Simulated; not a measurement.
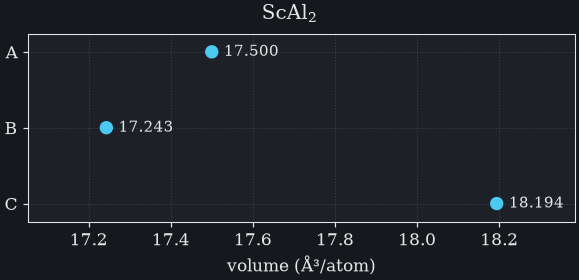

The figure shows the volume by functional for ScAl₂, space group Fd-3m (No. 227). The labels are replaced by letters. In alphabetical order the cases are: LDA; PBE; PBE+D3(BJ).

The given structure:
```cif
data_structure
_symmetry_space_group_name_H-M 'P 1'
_symmetry_Int_Tables_number 1
_cell_length_a 5.3424
_cell_length_b 5.3424
_cell_length_c 5.3424
_cell_angle_alpha 60.000
_cell_angle_beta 60.000
_cell_angle_gamma 60.000
_cell_volume 107.82
loop_
_atom_site_label
_atom_site_type_symbol
_atom_site_fract_x
_atom_site_fract_y
_atom_site_fract_z
_atom_site_occupancy
Sc1 Sc 0.50000 0.50000 0.50000 1
Sc2 Sc 0.75000 0.75000 0.75000 1
Al1 Al 0.12500 0.12500 0.12500 1
Al2 Al 0.62500 0.12500 0.12500 1
Al3 Al 0.12500 0.62500 0.12500 1
Al4 Al 0.12500 0.12500 0.62500 1
```

Method: volume and cell lengths of one structure relaxed by several density functionals; plane waves with PAW datasets, Γ-centred k mesh. All runs: no spin polarisation.

occupations Gaussian; smearing width 0.1 eV.

The space group named is that of the starting cell.

Which letter stands for which functional?

A: PBE+D3(BJ) (17.5 Å³/atom); B: LDA (17.2 Å³/atom); C: PBE (18.2 Å³/atom).

Timing: 3 of the runs behind this (inputs of 6 atoms) needed 17 to 21 s of wall time each, on one thread of Arm Neoverse V1 or Intel Xeon Platinum 8375C (Ice Lake). The hosts were shared, and the program was a development build.
